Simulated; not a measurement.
## Electronic structure of CaAl2Ge2 in real space

The calculation's input:

```
crystal:
  lattice:
    - [4.1759019556, 0.0, 0.0]
    - [-2.0879509778, 3.6164371773, 0.0]
    - [0.0, 0.0, 7.1767]
  atoms:
    - { symbol: Ca, position: [0.0, 0.0, 0.0] }
    - { symbol: Al, position: [0.3333333333, 0.6666666667, 0.6293] }
    - { symbol: Al, position: [0.6666666667, 0.3333333333, 0.3707] }
    - { symbol: Ge, position: [0.3333333333, 0.6666666667, 0.26217] }
    - { symbol: Ge, position: [0.6666666667, 0.3333333333, 0.73783] }
basis:
  ecutwfc: 420
kpoints:
  mp_grid: { grid: [12, 12, 6] }
hamiltonian:
  xc: pbesol
scf:
  occupations: { method: gaussian, width: 0.1 }
output:
  forces: true
  stress: true
  eigenvalues: true
  write_density: true
  write_potential: true
  elf: true
  volumetric_format: npy
relax:
  adjacent_minimum: "off"
  f_tol: 0.01
  max_steps: 40
```

Launched as:

```sh
dft run input.yaml --threads 1 --pin off --max-ram 2560MiB --backend cpu --events-out ev --progress --plain --runs-dir out
```

Below, planes, directions and counts refer to the conventional cell (a = 4.18 Å, b = 4.18 Å, c = 7.18 Å, α = 90.00°, β = 90.00°, γ = 120.00°).

The fields are those of the run's last geometry, not of the input's.

Space group P-3m1.

All numbers below come from DFT PBEsol, scalar-relativistic, plane waves, PAW.

The density is the valence pseudo-density of a PAW calculation; it isn't the true density close to the nuclei.

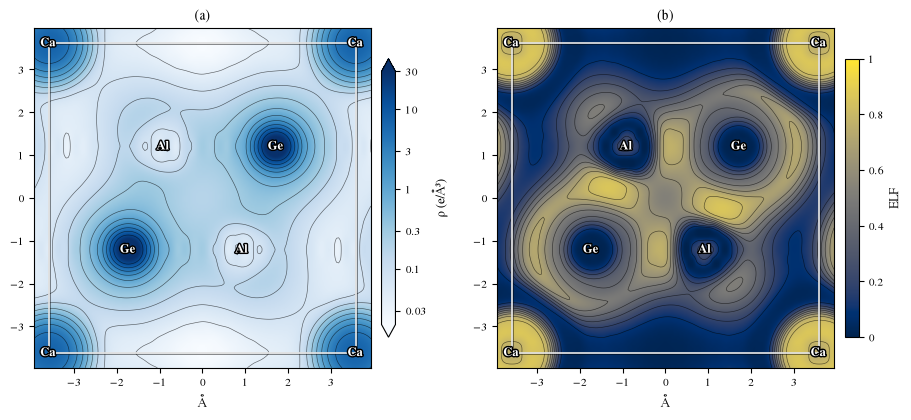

Figure 1. (a) valence charge density (pseudo); (b) ELF on the (110) plane of the conventional cell.

Question: What do the fields say about this system?

Answer:
- Atoms in the plane: Ca, Al and Ge.
- Al–Ge (2.54 Å): ρ at the midpoint is about 0.37 e/Å³; the ELF peaks at about 0.85 between the atoms.
- Ca–Ge (3.05 Å): ρ is about 0.15 e/Å³ halfway; the ELF peaks at about 0.65 in the valence shell of Ge, 1.3 Å from its nucleus, and drops to about 0.10 between the two atoms.
- Al–Ge (2.65 Å): ρ at the midpoint is about 0.35 e/Å³, with its minimum of 0.24 e/Å³ about 1.1 Å from Al; the ELF peaks at about 0.75 between the atoms.
- Between the atoms the lowest density in this plane is 0.02 e/Å³.
- The features right at Ca lie inside the PAW spheres, where the map follows smoothed inner orbitals and isn't to be read closely.

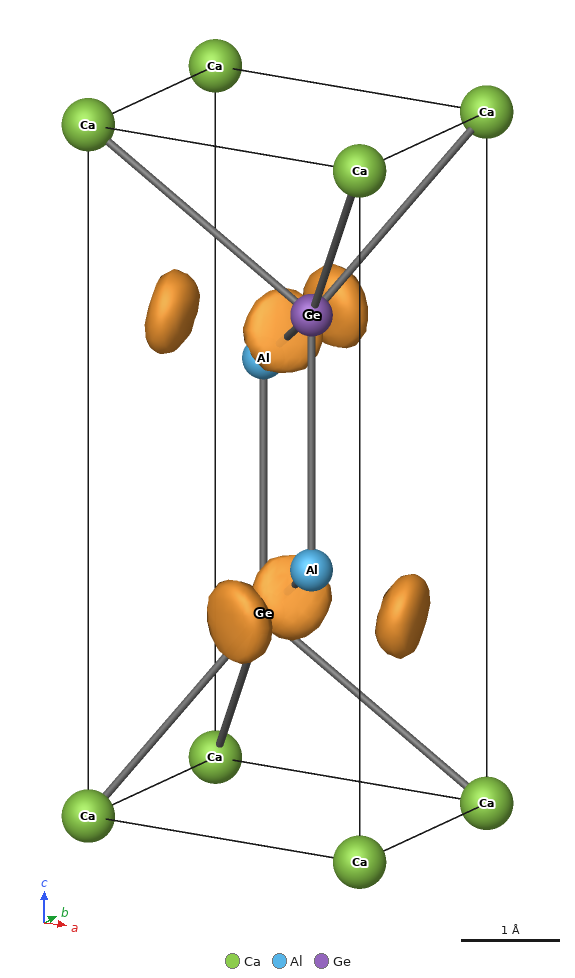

Figure 2. Isosurface of the ELF at 0.8 (orange), seen slightly off an axis. Only the valence region is drawn (cores and ρ < 0.01 e/Å³ removed). Sticks mark near contacts.

Question: Where are the electrons localised?

Answer: At this value the surface marks out six regions between bonded Al–Ge atoms, counted in one cell of 5 atoms. Regions shared between cells count once.

Question: Metal or insulator at this level of theory?

Answer: It has no gap at the Fermi level in this calculation.

Run time: the PBEsol relaxation behind this (5 atoms in its input) needed 51 s on one thread of Arm Neoverse V2, with a peak memory of 0.52 GiB. The host was shared, and the program was a development build.
